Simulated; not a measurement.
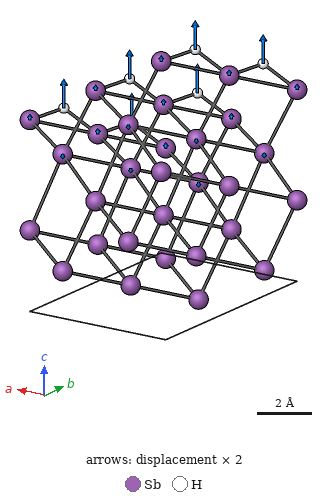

A constrained relaxation of a slab of composition Sb₄H (cut from the Pm-3m phase). The starting structure is drawn; blue arrows show the displacements, magnified 2 times.

A ball-and-stick model of the 2 × 2 repeat of the cell, outlined in the plane, without the vacuum, seen from a free direction.

Case: H put at a bridge Sb-Sb site. The slab is the (1 1 0) face of Sb with H on it. 2 atoms are held fixed.

Computed with DFT PBEsol, scalar-relativistic, plane waves, PAW.

Input file:
```yaml
crystal:
  lattice:
    - [3.0617437794, 0.0, 0.0]
    - [0.0, 4.3299595773, 0.0]
    - [0.0, 0.0, 25.494939366]
  atoms:
    - { symbol: Sb, position: [0.0, 0.5, 0.3333994986] }
    - { symbol: Sb, position: [0.0, 0.0, 0.4183175192] }
    - { symbol: Sb, position: [0.0, 0.5, 0.5127236439] }
    - { symbol: Sb, position: [0.0, 0.0, 0.5876401211] }
    - { symbol: H, position: [0.5, 0.0, 0.6166654892] }
basis:
  ecutwfc: 420
kpoints:
  mp_grid: { grid: [9, 7, 1] }
hamiltonian:
  xc: pbesol
scf:
  occupations: { method: gaussian, width: 0.1 }
output:
  forces: true
  eigenvalues: true
relax:
  adjacent_minimum: "off"
  f_tol: 0.03
  max_steps: 70
  constraints: [{ sites: [0, 1] }]
efield:
  axis: 3
  dipole_correction: true
```

> Which element moves most?

Hydrogen: up to 0.58 Å, against 0.12 Å for antimony.

> Describe the change and its energy.

After 3 accepted moves (4 points after the start) the energy has fallen by 0.557 eV per cell of the calculation. The largest force component left free by the constraints goes from 2.1 to 0.015 eV/Å. 1 step only repeated the SCF at the same geometry. H5 moves most: 0.58 Å along the normal (+c). Largest moves by element: H 0.58 Å, Sb 0.12 Å. The cell stays as it was. Near-neighbour distances that change, for instance: Sb4–H5 1.700 → 1.944 Å, Sb3–Sb4 2.887 → 3.041 Å, Sb2–Sb3 3.237 → 3.162 Å. Bond angles that change, for instance: H5–Sb4–H5 128.4° → 103.9°, Sb4–H5–Sb4 128.4° → 103.9°, Sb4–Sb4–H5 154.2° → 142.0°.

Limits of the set-up: the periodic images lie only 3.1 Å apart, so the values are limited by the cell's size.

Run time: the PBEsol relaxation behind this (5 atoms in its input) took 1.9 min on one thread (processor not recorded). The program was a development build.
